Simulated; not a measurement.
System ZnCdS2 (space group P3m1, No. 156); source of the atomic positions: the input geometry of an electronic-structure calculation (not necessarily at equilibrium).

```yaml
crystal:
  lattice:
    - [4.01080, 0.00000, 0.00000]
    - [-2.00540, 3.47346, 0.00000]
    - [0.00000, 0.00000, 6.63060]
  atoms:
    - { symbol: Zn, position: [0.00000, 0.00000, 0.99976] }
    - { symbol: Cd, position: [0.66667, 0.33333, 0.50562] }
    - { symbol: S, position: [0.66667, 0.33333, 0.89201] }
    - { symbol: S, position: [0.00000, 0.00000, 0.35460] }
```

Describe how the polyhedra about Zn are linked (bonds: S–Zn below 2.7 Å).

Zn: ZnS4 tetrahedron, sharing corners with six neighbours.

They form layers of corner-sharing tetrahedra parallel to (001). Their corner atoms also have Cd as close neighbours (those links are not drawn).

Centre to centre across a shared corner: 4.01 Å.

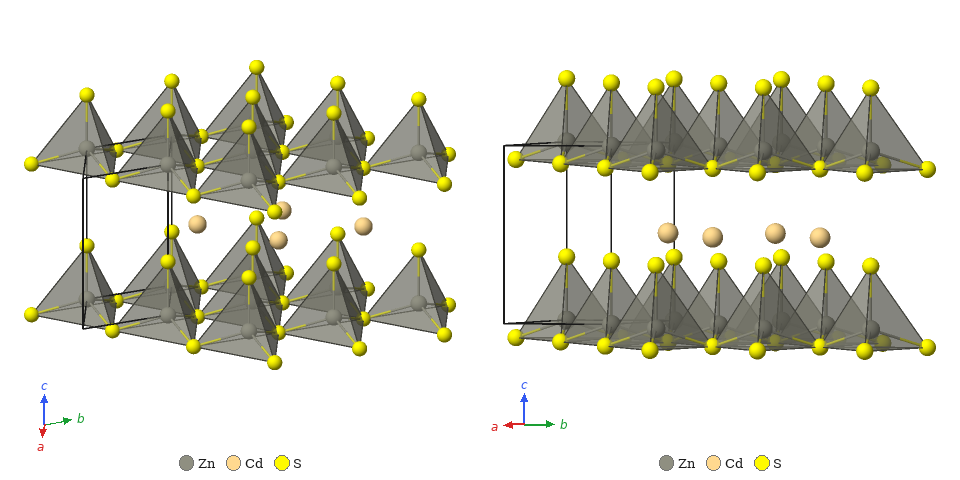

Polyhedra are drawn about Zn (bonds: S–Zn below 2.7 Å); other atoms are plain spheres. Two views of the same piece.

Time and hardware: the PBEsol single point behind this (16 atoms in its input) took 6.2 s of wall time on 4 threads (processor not recorded). Launch command: `dft run input.yaml --threads 4 --pin off --max-ram 5120MiB --backend cpu --events-out ev --progress --plain --runs-dir out`. The program was a development build.
